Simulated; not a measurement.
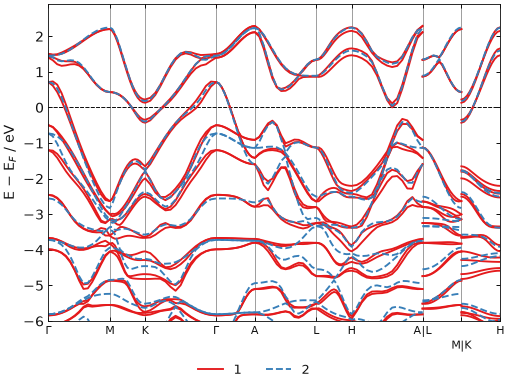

Band structures of TePtSe, space group P3m1 (No. 156), 3 atoms in the cell (a = 3.908 Å, c = 5.342 Å (hexagonal axes)), by two methods on the same cell. Each is counted from its own Fermi level.

Which curve is which? The methods: PBEsol+SOC, PBEsol.

1 is PBEsol+SOC; 2 is PBEsol. PBEsol+SOC gives a metal and PBEsol gives a metal. Spin-orbit coupling splits levels that are degenerate without it.

Settings. PBEsol+SOC: built-in PAW, spin-orbit coupling, no magnetisation, 8×8×5 k mesh, 420 eV cutoff, Fermi-Dirac smearing of 0.05 eV. PBEsol: built-in PAW, no spin polarisation, no spin-orbit coupling, 8×8×5 k mesh, 420 eV cutoff, Fermi-Dirac smearing of 0.05 eV.

The PAW data sets were made with another functional. The cell comes from a database of computed structures, and whether it is the stable form of this composition wasn't checked.

Cost: of two timed runs behind this (inputs of 3 atoms), the shorter took 24 s of wall time and the longer 97 s, on 1 to 2 threads of Intel Xeon at 2.3 GHz or Intel Xeon at 2.5 GHz (Skylake/Cascade Lake). The hosts were shared, and the program was a development build.
